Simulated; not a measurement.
System: BN.

The calculation's input:

```
crystal:
  lattice:
    - [0.0, -1.813001, -1.813001]
    - [0.0, 1.813001, -1.813001]
    - [3.626002, 0.0, 0.0]
  atoms:
    - { symbol: B, position: [0.5137892919, 0.4862107081, 0.5] }
    - { symbol: B, position: [-0.0137892919, 0.0137892919, 0.0] }
    - { symbol: "N", position: [0.0122513607, 0.5122513607, 0.25] }
    - { symbol: "N", position: [0.4877486393, -0.0122513607, 0.75] }
basis:
  ecutwfc: 420
kpoints:
  mp_grid: { grid: [10, 10, 6] }
hamiltonian:
  xc: pbe
scf:
  occupations: { method: gaussian, width: 0.05 }
output:
  forces: true
  stress: true
  eigenvalues: true
  write_density: true
  write_potential: true
  elf: true
  volumetric_format: npy
```

Command:

```sh
dft run input.yaml --threads 2 --pin off --max-ram 5120MiB --backend cpu --events-out ev --progress --plain --runs-dir out
```

Below, planes, directions and counts refer to the conventional cell (a = 3.63 Å, b = 3.63 Å, c = 3.63 Å, α = 90.00°, β = 90.00°, γ = 90.00°).

Space group C222₁; a cell that goes back to a database of computed crystals (as listed there, or changed since), not necessarily the ambient phase; not relaxed (largest force 1.1 eV/Å).

The calculation used DFT PBE, scalar-relativistic, plane waves, PAW.

What will maps of the valence pseudo-density and electron localisation function show?

Answer. B–N (1.57 Å): ρ is about 1.4 e/Å³ halfway; the ELF peaks at about 0.95 between the atoms; a polar covalent bond.

Does the calculation make it a metal, or give it a gap?

Answer. It is gapped, with a Kohn–Sham gap of 4.4 eV at the computed k-points, an upper bound to the gap of this method.

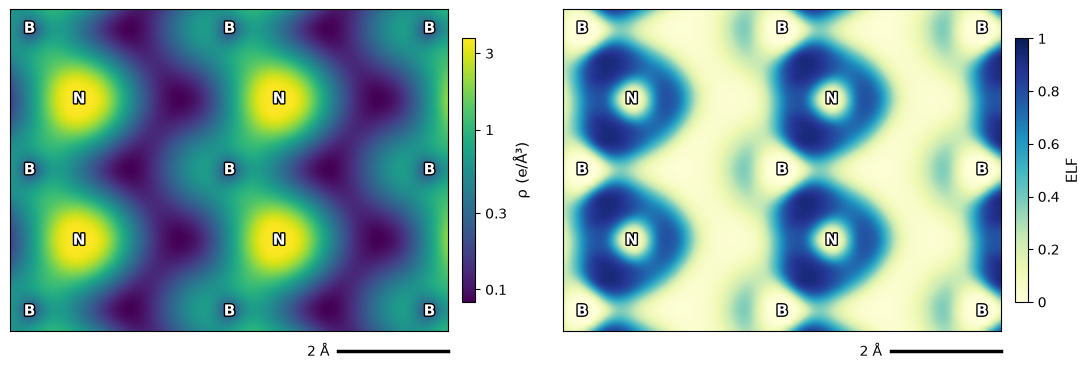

Computed valence pseudo-density and electron localisation function on the (110) plane of the conventional cell, in this order. 

The PBE single point behind this (4 atoms in its input) took 2 s (wall time) on 2 threads of Arm Neoverse V2, with a peak memory of 0.32 GiB. The host was shared, so the time is rough. The program was a development build.
